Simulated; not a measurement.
Start from this file.

```cif
data_structure
_symmetry_space_group_name_H-M 'P 1'
_symmetry_Int_Tables_number 1
_cell_length_a 2.7752
_cell_length_b 8.0798
_cell_length_c 3.3431
_cell_angle_alpha 90.000
_cell_angle_beta 92.020
_cell_angle_gamma 90.000
_cell_volume 74.91
loop_
_atom_site_label
_atom_site_type_symbol
_atom_site_fract_x
_atom_site_fract_y
_atom_site_fract_z
_atom_site_occupancy
Ga1 Ga 0.50000 0.63100 0.25000 1
Ga2 Ga 0.00000 0.86900 0.75000 1
Ga3 Ga 0.00000 0.13100 0.25000 1
Ga4 Ga 0.50000 0.36900 0.75000 1
```

What crystal do these data define?

Answer. The element is gallium. It is base-centred monoclinic, space group C2/c (No. 15). The cell holds four atoms. The numbers of neighbours within bonding distance are Ga 8.

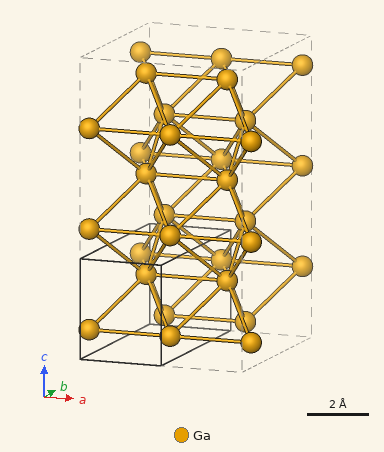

Structure drawing (ball-and-stick), viewed slightly off an axis. Solid lines give the conventional unit cell, repeated here 2×1×3 times.

Origin of the cell: a measured structure from the Crystallography Open Database. The cell was then strained or its atoms displaced on purpose. It was the input of a calculation with the program.

Time and hardware: the run behind this (2 atoms in its input) took 27 s on one thread of Arm Neoverse V2, with a peak memory of 0.56 GiB. Command: `dft run input.yaml --threads 1 --pin off --max-ram 3072MiB --backend cpu --events-out ev --progress --plain --runs-dir out`. The host was shared with other jobs. The program was a development build.
